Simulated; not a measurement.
Geometry relaxation of C10O (part 2 of 2)

The same run, continued: C10O (slab, 11 atoms in the cell); DFT PBE+D3(BJ), scalar-relativistic, plane waves, PAW, no spin polarisation; cutoff 420 eV, 12×12×1 k-mesh, Gaussian smearing of 0.1 eV. The structure derives from a Materials Project entry. The input holds or restrains some coordinates. It belongs to a series of runs on one base structure; here: O over the place (2/4, 0/4) of the surface cell, its height relaxed.

Geometry of the input (Å; fractional positions):
```
2.4655  0.0000  0.0000
-1.2328  2.1341  0.0000
0.0000  0.0000  32.5980
C  0.0833  0.1666  0.2608
C  0.4167  0.8334  0.2608
C  0.5833  0.1666  0.3650
C  0.9167  0.8334  0.3650
C  0.0833  0.1666  0.4693
C  0.4167  0.8334  0.4693
C  0.5833  0.1666  0.5736
C  0.9167  0.8334  0.5736
C  0.0833  0.1666  0.6779
C  0.4167  0.8334  0.6779
O  0.5833  0.1666  0.7159
```

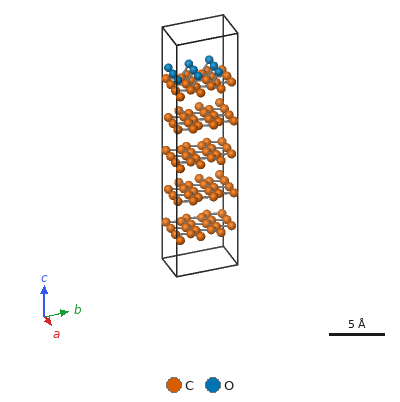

Fig. 1: The geometry at step 2 of the log (ball-and-stick view of the 3 × 3 repeat of the cell, with the vacuum cut short, seen slightly off an axis).

Log, continued:
```
SCF iter   1: F=—  HF=-3072.803728 eV  |F-HF|=—  |Δ(HF+E_count)|=         —  Δρ=8.67e-3  dr2=5.46e-2  ethr=1.05e-3  p=-0.078 e·Å  D=-8.24e-2 V/Å  ΔV_dip=2.68 eV  dr2_dipole=1.26e-2  V_vac-E_F(+/−)=6.90/4.21 eV  ⟨swp⟩=3.2  Hψ=3582  notcnv=0  defer=167
efield: sawtooth ramp at fractional position 0.9683 (handed on by an earlier solve), width 0.0400; the density the first Hamiltonian is built on has a dipole p = -0.078 e·Å; the dipole correction subtracts the counter field D = -8.24e-2 V/Å, which shifts the + side's vacuum level by +2.68 eV against the − side's; the planar-averaged density in the ramp window peaks in size at 1.8e-6 e/Å³
preconditioner: auto → LDOS  [metal: Δε(μ)=0.058 eV  Ē_g=15.320 eV  σ=0.100 eV  W_gap=0.31  n_scr=22 (ndim 8)  ℏωp=19.2 eV  f_vac=0.448  D(μ)=0.52/eV (n_scr^D=6)  β→1.0]
SCF iter   2: F=—  HF=-3072.802372 eV  |F-HF|=—  |Δ(HF+E_count)|=   1.36e-3  Δρ=4.14e-3  dr2=1.92e-2  ethr=1.19e-4  p=-0.086 e·Å  D=-9.06e-2 V/Å  ΔV_dip=2.95 eV  dr2_dipole=1.21e-5  V_vac-E_F(+/−)=7.22/4.26 eV  ⟨swp⟩=2.4  Hψ=3067  notcnv=0  defer=178
SCF iter   3: F=—  HF=-3072.795819 eV  |F-HF|=—  |Δ(HF+E_count)|=   6.55e-3  Δρ=9.18e-4  dr2=1.03e-3  ethr=4.17e-5  p=-0.078 e·Å  D=-8.19e-2 V/Å  ΔV_dip=2.67 eV  dr2_dipole=3.17e-5  V_vac-E_F(+/−)=6.93/4.26 eV  ⟨swp⟩=2.0  Hψ=2459  notcnv=0  defer=178
SCF iter   4: F=—  HF=-3072.795561 eV  |F-HF|=—  |Δ(HF+E_count)|=   2.58e-4  Δρ=1.70e-4  dr2=6.49e-5  ethr=2.25e-6  p=-0.078 e·Å  D=-8.25e-2 V/Å  ΔV_dip=2.69 eV  dr2_dipole=1.35e-6  V_vac-E_F(+/−)=6.95/4.26 eV  ⟨swp⟩=2.5  Hψ=2331  notcnv=0  defer=174
SCF iter   5: F=-3072.795552 eV  HF=-3072.795554 eV  |F-HF|=2.28e-6  |Δ(HF+E_count)|=   7.48e-6  Δρ=5.28e-5  dr2=5.25e-6  ethr=1.41e-7  p=-0.079 e·Å  D=-8.29e-2 V/Å  ΔV_dip=2.70 eV  dr2_dipole=9.41e-7  V_vac-E_F(+/−)=6.96/4.26 eV  ⟨swp⟩=28.2  Hψ=18156  notcnv=0
SCF 3 converged in 5 iterations: F = -3072.795552 eV  dr2 = 5.25e-6
  greatest PAW one-centre occupation: 0.896 electrons in one spin orbital (limit 2), on the O atom at site 10 (counted from 0), in its partial waves of l = 0
relax step   3: F+E_penalty+E_count = -3072.79555155 eV  Δ(F+E_penalty+E_count) = -7.996e-2 eV  max|allowed force component| = 3.668e-1 eV/Å  Δτ_max = 0.0632 Å  (5 SCF iters, dr2 threshold 1.00e-4 eV, accepted)
SCF iter   1: F=—  HF=-3072.798668 eV  |F-HF|=—  |Δ(HF+E_count)|=         —  Δρ=1.98e-3  dr2=2.95e-3  ethr=5.69e-5  p=-0.079 e·Å  D=-8.29e-2 V/Å  ΔV_dip=2.70 eV  dr2_dipole=8.23e-4  V_vac-E_F(+/−)=6.95/4.25 eV  ⟨swp⟩=2.0  Hψ=3354  notcnv=0  defer=70
efield: sawtooth ramp at fractional position 0.9683 (handed on by an earlier solve), width 0.0400; the density the first Hamiltonian is built on has a dipole p = -0.079 e·Å; the dipole correction subtracts the counter field D = -8.29e-2 V/Å, which shifts the + side's vacuum level by +2.70 eV against the − side's; the planar-averaged density in the ramp window peaks in size at 1.7e-6 e/Å³
preconditioner: auto → LDOS  [metal: Δε(μ)=0.082 eV  Ē_g=15.292 eV  σ=0.100 eV  W_gap=0.41  n_scr=22 (ndim 8)  ℏωp=19.2 eV  f_vac=0.448  D(μ)=0.55/eV (n_scr^D=6)  β→1.0]
SCF iter   2: F=—  HF=-3072.798483 eV  |F-HF|=—  |Δ(HF+E_count)|=   1.85e-4  Δρ=8.28e-4  dr2=7.21e-4  ethr=6.41e-6  p=-0.080 e·Å  D=-8.44e-2 V/Å  ΔV_dip=2.75 eV  dr2_dipole=5.96e-7  V_vac-E_F(+/−)=7.01/4.26 eV  ⟨swp⟩=2.0  Hψ=2777  notcnv=0  defer=82
SCF iter   3: F=—  HF=-3072.798282 eV  |F-HF|=—  |Δ(HF+E_count)|=   2.01e-4  Δρ=2.12e-4  dr2=5.54e-5  ethr=1.57e-6  p=-0.079 e·Å  D=-8.29e-2 V/Å  ΔV_dip=2.70 eV  dr2_dipole=1.82e-6  V_vac-E_F(+/−)=6.96/4.26 eV  ⟨swp⟩=2.1  Hψ=2227  notcnv=0  defer=82
iter 4 did not close the SCF: its close was put off until two iterations running show no level that it waits for move by more than its bar (scf_convergence_deferred on its scf_iter line)
SCF iter   4: F=-3072.798266 eV  HF=-3072.798270 eV  |F-HF|=3.23e-6  |Δ(HF+E_count)|=   1.20e-5  Δρ=3.88e-5  dr2=4.94e-6  ethr=1.83e-8  p=-0.079 e·Å  D=-8.30e-2 V/Å  ΔV_dip=2.70 eV  dr2_dipole=2.77e-7  V_vac-E_F(+/−)=6.97/4.26 eV  ⟨swp⟩=24.0  Hψ=17181  notcnv=0
iter 5 did not close the SCF: its close was put off until two iterations running show no level that it waits for move by more than its bar (scf_convergence_deferred on its scf_iter line)
SCF iter   5: F=-3072.798270 eV  HF=-3072.798270 eV  |F-HF|=2.80e-7  |Δ(HF+E_count)|=   7.59e-8  Δρ=1.10e-5  dr2=2.56e-7  ethr=1.07e-8  p=-0.079 e·Å  D=-8.31e-2 V/Å  ΔV_dip=2.71 eV  dr2_dipole=2.53e-8  V_vac-E_F(+/−)=6.97/4.26 eV  ⟨swp⟩=15.4  Hψ=12704  notcnv=0
SCF iter   6: F=-3072.798270 eV  HF=-3072.798270 eV  |F-HF|=2.45e-7  |Δ(HF+E_count)|=   2.37e-7  Δρ=3.68e-6  dr2=1.50e-8  ethr=5.58e-10  p=-0.079 e·Å  D=-8.31e-2 V/Å  ΔV_dip=2.71 eV  dr2_dipole=9.49e-11  V_vac-E_F(+/−)=6.97/4.26 eV  ⟨swp⟩=12.0  Hψ=11333  notcnv=0
SCF 4 converged in 6 iterations: F = -3072.798270 eV  dr2 = 1.50e-8
relax step   4: F+E_penalty+E_count = -3072.79827011 eV  Δ(F+E_penalty+E_count) = -2.719e-3 eV  max|allowed force component| = 2.918e-2 eV/Å  Δτ_max = 0.0138 Å  (6 SCF iters, dr2 threshold 8.41e-6 eV, accepted)
SCF iter   1: F=—  HF=-3072.798384 eV  |F-HF|=—  |Δ(HF+E_count)|=         —  Δρ=1.78e-4  dr2=2.29e-5  ethr=5.24e-7  p=-0.079 e·Å  D=-8.31e-2 V/Å  ΔV_dip=2.71 eV  dr2_dipole=6.09e-6  V_vac-E_F(+/−)=6.97/4.26 eV  ⟨swp⟩=2.0  Hψ=3102  notcnv=0
efield: sawtooth ramp at fractional position 0.9683 (handed on by an earlier solve), width 0.0400; the density the first Hamiltonian is built on has a dipole p = -0.079 e·Å; the dipole correction subtracts the counter field D = -8.31e-2 V/Å, which shifts the + side's vacuum level by +2.71 eV against the − side's; the planar-averaged density in the ramp window peaks in size at 1.4e-6 e/Å³
preconditioner: auto → LDOS  [metal: Δε(μ)=0.080 eV  Ē_g=15.292 eV  σ=0.100 eV  W_gap=0.42  n_scr=22 (ndim 8)  ℏωp=19.2 eV  f_vac=0.448  D(μ)=0.56/eV (n_scr^D=8)  β→1.0]
SCF iter   2: F=—  HF=-3072.798289 eV  |F-HF|=—  |Δ(HF+E_count)|=   9.53e-5  Δρ=6.76e-5  dr2=5.15e-6  ethr=4.98e-8  p=-0.079 e·Å  D=-8.32e-2 V/Å  ΔV_dip=2.71 eV  dr2_dipole=6.70e-8  V_vac-E_F(+/−)=6.98/4.26 eV  ⟨swp⟩=2.0  Hψ=2777  notcnv=0
SCF iter   3: F=—  HF=-3072.798288 eV  |F-HF|=—  |Δ(HF+E_count)|=   7.33e-7  Δρ=1.50e-5  dr2=5.02e-7  ethr=1.12e-8  p=-0.079 e·Å  D=-8.31e-2 V/Å  ΔV_dip=2.71 eV  dr2_dipole=1.28e-9  V_vac-E_F(+/−)=6.97/4.26 eV  ⟨swp⟩=2.3  Hψ=2252  notcnv=0
SCF iter   4: F=—  HF=-3072.798288 eV  |F-HF|=—  |Δ(HF+E_count)|=   7.37e-8  Δρ=5.57e-6  dr2=1.10e-7  ethr=2.17e-10  p=-0.079 e·Å  D=-8.31e-2 V/Å  ΔV_dip=2.71 eV  dr2_dipole=4.67e-9  V_vac-E_F(+/−)=6.97/4.26 eV  ⟨swp⟩=17.1  Hψ=12678  notcnv=0
SCF iter   5: F=-3072.798288 eV  HF=-3072.798288 eV  |F-HF|=4.08e-8  |Δ(HF+E_count)|=   2.38e-8  Δρ=1.06e-6  dr2=1.44e-9  ethr=2.17e-10  p=-0.079 e·Å  D=-8.31e-2 V/Å  ΔV_dip=2.71 eV  dr2_dipole=1.45e-11  V_vac-E_F(+/−)=6.97/4.26 eV  ⟨swp⟩=11.5  Hψ=9866  notcnv=0
SCF 5 converged in 5 iterations: F = -3072.798288 eV  dr2 = 1.44e-9
relax step   5: F+E_penalty+E_count = -3072.79828847 eV  Δ(F+E_penalty+E_count) = -1.835e-5 eV  max|allowed force component| = 5.981e-5 eV/Å  Δτ_max = 0.0013 Å  (5 SCF iters, accepted)
WARN: The output density's exchange-correlation potential varies sharply where the density is thin. Do not read a vacuum level from v_tot or v_xc, or from such a field of the output density. On a cell that repeats whose density bears no net charge and no dipole along the vacuum's axis use v_es (v_loc + v_h of the components); under efield.dipole_correction with no amplitude use v_es + v_field, which holds any external_charges[].barrier, or the levels of the report's work_function block, which leave it out; under a non-zero efield.amplitude the vacuum is tilted and has no level; on a cell that repeats and bears such a dipole with no correction it is tilted too, and efield.dipole_correction with no amplitude gives each side of its ramp a level where efield: is served; in a cell that repeats whose density bears a net charge (total_charge, or a fill off its count) it is curved and has none; of a slab under crystal.periodic whose density bears no net charge use v_es, which has a level on each side, short of where the two are joined; of another it falls or rises all the way out and has none; of a slab beside external_charges read slab_vacuum_level instead, which it has where they leave it neutral. The grid or the basis barely resolves most such structure, and the values can differ between equally converged runs; as a rule a tighter scf.convergence.dr2_threshold does not remove it. Where the density itself ripples (under the LDA too) a higher basis.ecutwfc lessens it. The files hold the spikes' plane waves up to the density's cutoff. Files: v_tot_of_output_density and the like, and their columns of v_z.tsv (output.write_potential); v_xc_of_output_density and the like, and their columns of v_comp_z.tsv (output.write_potential_components). Measured: with its Gaussian average of σ = 0.25 Å subtracted twice, the exchange-correlation potential is over 0.1 eV at 38 of the grid points where the equally averaged density (valence and model cores) is under 1e-3 e/Å³, and 0.177 eV at the most among them, at an averaged density of 5.1e-8 e/Å³. The input density's (outcome.potential() and, of a run that writes arrays, v_tot and v_xc) is over 0.1 eV, so measured, at 187 points of its own thin density, 0.146 eV at the most. See output.write_potential in the manual, Limitations
SCF converged after 5 iterations
Free energy (F): -3072.798288 eV
Harris-Foulkes:  -3072.798288 eV  (|F-HF|=4.08e-8)
Internal energy: -3072.795459 eV  (E = F + TS)
E sigma→0 (E₀):  -3072.796873 eV
Entropy (-TS):   -0.002830 eV (-0.257 meV/atom)
Fermi energy:    1.510787 eV
Dipole field:    D = -0.083113 V/Å  (p = -0.078783 e·Å, saw-weighted, corrected)
Work function:   Φ+ = 6.9714 eV   Φ− = 4.2621 eV
Levels:          The Fermi level and band energies are counted from a zero that moves with the ramp; work functions are not
--- Per-component energies (eV) ---
  E_band       = -366.259536
  E_kinetic    = 1087.305239
  E_local      = -40613.270371  (includes V_loc(G=0)·N_el)
  E_nonlocal   = 321.970029
  E_hartree    = 19814.035892
  E_xc         = -554.553969
  E_vxc        = -689.570523  (∫ρ·V_xc dr)
  E_paw        = -1150.423224  (= ΣΔE_a)
  E_vpaw       = -102.488160  (= ΣTr[D̂ρ^β])
  E_aug_tail   = 0.002308  (compensation charges beyond the density's cutoff)
  E_efield     = 0.003274  (sawtooth field / dipole correction)
  E_vefield    = 1.716500  (∫n·V_field dr)
  E_ewald      = 18023.602305
  E_disp       = -1.466941  (pairwise vdW)
  E_smearing   = -0.002830  (= −TS)
  E_closure    = 0.000000  (closes the sum)
  Σ components = -3072.798288   (vs F -3072.798288, Δ=0.00e0)
--- Forces (eV/Å), atoms counted from 1 ---
  atom   1  C      0.00000000     0.01468040     0.00053649
  atom   2  C      0.00000000    -0.01468024     0.00053663
  atom   3  C      0.00000000     0.00163265     0.00137290
  atom   4  C      0.00000000    -0.00162870     0.00138130
  atom   5  C      0.00000000     0.06186666    -0.00043118
  atom   6  C      0.00000000    -0.06170940    -0.00027727
  atom   7  C      0.00000000     0.02920267     0.01215334
  atom   8  C      0.00000000    -0.02703254     0.01619710
  atom   9  C      0.00000000     0.24694595    -0.76125302
  atom  10  C      0.00000000     1.50880883     0.72971091
  atom  11  O      0.00000000    -1.75809045     0.00005981
  max |Σ_I F_I| component: 1.30e-5 eV/Å
--- Band table (eV; the first three rows and the last of 43) ---
  k-point 0: bands = ["-22.6201", "-18.5317", "-18.1499", "-18.0560", "-17.9432", "-15.6599", "-7.1623", "-6.7400", "-6.4005", "-5.9649", "-5.4212", "-4.1065", "-3.5548", "-2.0173", "-2.0086", "-1.6140", "-1.6036", "-1.5465", "-1.5357", "-1.5295", "-1.5259", "0.7871", "1.5791", "1.6190", "5.0618", "5.9275", "6.4907", "7.1557", "8.0906", "8.1366", "8.2694", "8.8996", "9.1644", "9.3570"]
  k-point 1: bands = ["-22.4721", "-18.3673", "-17.9850", "-17.8918", "-17.7800", "-15.5443", "-6.9828", "-6.5636", "-6.2446", "-5.7823", "-5.2321", "-4.4195", "-4.2551", "-2.6616", "-2.3574", "-2.2564", "-2.1898", "-2.1755", "-1.9539", "-1.8868", "-1.8686", "0.4167", "1.5641", "1.8134", "5.2826", "6.1246", "6.7094", "7.3430", "8.2629", "8.3517", "8.9203", "9.0796", "9.3339", "9.4383"]
  k-point 2: bands = ["-22.0371", "-17.8756", "-17.4922", "-17.4011", "-17.2921", "-15.2143", "-6.5952", "-6.2165", "-5.8890", "-5.5554", "-5.1845", "-5.1624", "-4.6617", "-4.3038", "-3.8990", "-3.8351", "-3.8087", "-3.1536", "-2.7499", "-2.6833", "-2.6629", "-0.3716", "1.4006", "2.1211", "5.9440", "6.6926", "7.3505", "7.8478", "8.6103", "8.9791", "9.2585", "9.4461", "9.6769", "9.8006"]
  k-point 42: bands = ["-19.1464", "-14.2662", "-14.1697", "-13.8476", "-13.7717", "-13.6860", "-10.5567", "-9.5196", "-9.2382", "-9.1223", "-9.0554", "-8.9929", "-7.9481", "-7.5447", "-7.4818", "-7.4355", "-4.8758", "-2.7213", "-1.9759", "-1.6280", "-1.2040", "-0.7775", "-0.3443", "3.0637", "3.6494", "3.9776", "4.3375", "4.7069", "7.0688", "10.8159", "10.9309", "11.5055", "12.1562", "12.4098"]
--- Relaxed structure (5 steps of the walk, 5 accepted, 0 SCFs on fresh bases) ---
  F+E_penalty+E_count = -3072.79828847 eV   max|allowed force component| = 5.981e-5 eV/Å
  atoms:
    - { symbol: C, position: [0.08331017935000007, 0.1666203587, 0.2607524516] }
    - { symbol: C, position: [0.41668982065, 0.8333796413, 0.2607524516] }
    - { symbol: C, position: [0.5833101793500001, 0.1666203587, 0.3650391123] }
    - { symbol: C, position: [0.91668982065, 0.8333796413, 0.3650391123] }
    - { symbol: C, position: [0.08331017935000007, 0.1666203587, 0.46932324100000006] }
    - { symbol: C, position: [0.41668982065, 0.8333796413, 0.46932324100000006] }
    - { symbol: C, position: [0.5833101793500001, 0.1666203587, 0.5736099016] }
    - { symbol: C, position: [0.91668982065, 0.8333796413, 0.5736099016] }
    - { symbol: C, position: [0.08331017935000007, 0.1666203587, 0.6778940303] }
    - { symbol: C, position: [0.41668982065, 0.8333796413, 0.6778940303] }
    - { symbol: O, position: [0.5833101793500001, 0.1666203587, 0.7203261038083677] }
```

Trajectory as extended XYZ (Å, eV, eV/Å), 5 frames, from step=1 to step=5:
```
11
Lattice="2.4655 0.0000 0.0000 -1.2328 2.1341 0.0000 0.0000 0.0000 32.5980" Properties=species:S:1:pos:R:3:forces:R:3 step=1 energy=-3072.49095
C     0.0000    0.3556    8.5000    0.0000   0.0212   0.0007
C     0.0000    1.7786    8.5000    0.0000  -0.0212   0.0007
C     1.2328    0.3556   11.8995    0.0000   0.0003   0.0008
C     1.2328    1.7786   11.8995    0.0000  -0.0003   0.0008
C     0.0000    0.3556   15.2990    0.0000   0.0603   0.0005
C     0.0000    1.7786   15.2990    0.0000  -0.0601   0.0007
C     1.2328    0.3556   18.6985    0.0000   0.0408   0.0113
C     1.2328    1.7786   18.6985    0.0000  -0.0386   0.0116
C     0.0000    0.3556   22.0980    0.0000   0.3103  -2.7288
C     0.0000    1.7786   22.0980    0.0000   1.0134  -2.0713
O     1.2328    0.3556   23.3380    0.0000  -1.3261   4.7728
11
Lattice="2.4655 0.0000 0.0000 -1.2328 2.1341 0.0000 0.0000 0.0000 32.5980" Properties=species:S:1:pos:R:3:forces:R:3 step=2 energy=-3072.71559
C     0.0000    0.3556    8.5000    0.0000   0.0186   0.0006
C     0.0000    1.7786    8.5000    0.0000  -0.0186   0.0006
C     1.2328    0.3556   11.8995    0.0000   0.0008   0.0010
C     1.2328    1.7786   11.8995    0.0000  -0.0008   0.0010
C     0.0000    0.3556   15.2990    0.0000   0.0618   0.0002
C     0.0000    1.7786   15.2990    0.0000  -0.0616   0.0004
C     1.2328    0.3556   18.6985    0.0000   0.0350   0.0129
C     1.2328    1.7786   18.6985    0.0000  -0.0328   0.0150
C     0.0000    0.3556   22.0980    0.0000   0.2918  -1.7212
C     0.0000    1.7786   22.0980    0.0000   1.3314  -0.5634
O     1.2328    0.3556   23.4029    0.0000  -1.6259   2.2518
11
Lattice="2.4655 0.0000 0.0000 -1.2328 2.1341 0.0000 0.0000 0.0000 32.5980" Properties=species:S:1:pos:R:3:forces:R:3 step=3 energy=-3072.79555
C     0.0000    0.3556    8.5000    0.0000   0.0154   0.0005
C     0.0000    1.7786    8.5000    0.0000  -0.0154   0.0005
C     1.2328    0.3556   11.8995    0.0000   0.0015   0.0012
C     1.2328    1.7786   11.8995    0.0000  -0.0015   0.0012
C     0.0000    0.3556   15.2990    0.0000   0.0619   0.0001
C     0.0000    1.7786   15.2990    0.0000  -0.0618   0.0003
C     1.2328    0.3556   18.6985    0.0000   0.0300   0.0123
C     1.2328    1.7786   18.6985    0.0000  -0.0279   0.0160
C     0.0000    0.3556   22.0980    0.0000   0.2566  -0.9199
C     0.0000    1.7786   22.0980    0.0000   1.4879   0.5200
O     1.2328    0.3556   23.4661    0.0000  -1.7471   0.3668
11
Lattice="2.4655 0.0000 0.0000 -1.2328 2.1341 0.0000 0.0000 0.0000 32.5980" Properties=species:S:1:pos:R:3:forces:R:3 step=4 energy=-3072.79827
C     0.0000    0.3556    8.5000    0.0000   0.0147   0.0005
C     0.0000    1.7786    8.5000    0.0000  -0.0147   0.0005
C     1.2328    0.3556   11.8995    0.0000   0.0016   0.0014
C     1.2328    1.7786   11.8995    0.0000  -0.0016   0.0014
C     0.0000    0.3556   15.2990    0.0000   0.0619  -0.0004
C     0.0000    1.7786   15.2990    0.0000  -0.0617  -0.0002
C     1.2328    0.3556   18.6985    0.0000   0.0293   0.0121
C     1.2328    1.7786   18.6985    0.0000  -0.0271   0.0161
C     0.0000    0.3556   22.0980    0.0000   0.2477  -0.7738
C     0.0000    1.7786   22.0980    0.0000   1.5074   0.7131
O     1.2328    0.3556   23.4799    0.0000  -1.7574   0.0292
11
Lattice="2.4655 0.0000 0.0000 -1.2328 2.1341 0.0000 0.0000 0.0000 32.5980" Properties=species:S:1:pos:R:3:forces:R:3 step=5 energy=-3072.79829
C     0.0000    0.3556    8.5000    0.0000   0.0147   0.0005
C     0.0000    1.7786    8.5000    0.0000  -0.0147   0.0005
C     1.2328    0.3556   11.8995    0.0000   0.0016   0.0014
C     1.2328    1.7786   11.8995    0.0000  -0.0016   0.0014
C     0.0000    0.3556   15.2990    0.0000   0.0619  -0.0004
C     0.0000    1.7786   15.2990    0.0000  -0.0617  -0.0003
C     1.2328    0.3556   18.6985    0.0000   0.0292   0.0122
C     1.2328    1.7786   18.6985    0.0000  -0.0270   0.0162
C     0.0000    0.3556   22.0980    0.0000   0.2469  -0.7613
C     0.0000    1.7786   22.0980    0.0000   1.5088   0.7297
O     1.2328    0.3556   23.4812    0.0000  -1.7581   0.0001
```

Summary:

- outcome: converged under the restraints of the input
- electrons treated: 46
- free energy: −3072.7983 eV
- work function, top face: 6.97 eV
- work function, bottom face: 4.26 eV
- Fermi energy: 1.511 eV
- gap on the k-point mesh: none (metallic)
- final volume: 171.52 Å³
- work function (upper face): 6.97 eV
- largest force (length of the vector) at the end, held atoms and coordinates included: 1.758 eV/Å
- hardware: 2 threads of AMD EPYC (Zen 5), 32 GiB of memory available, shared host
- wall time: 22 s (CPU time 44 s)
- peak memory: 0.6 GiB

Remarks:

The program warns: the exchange-correlation potential is rough where the density is thin.
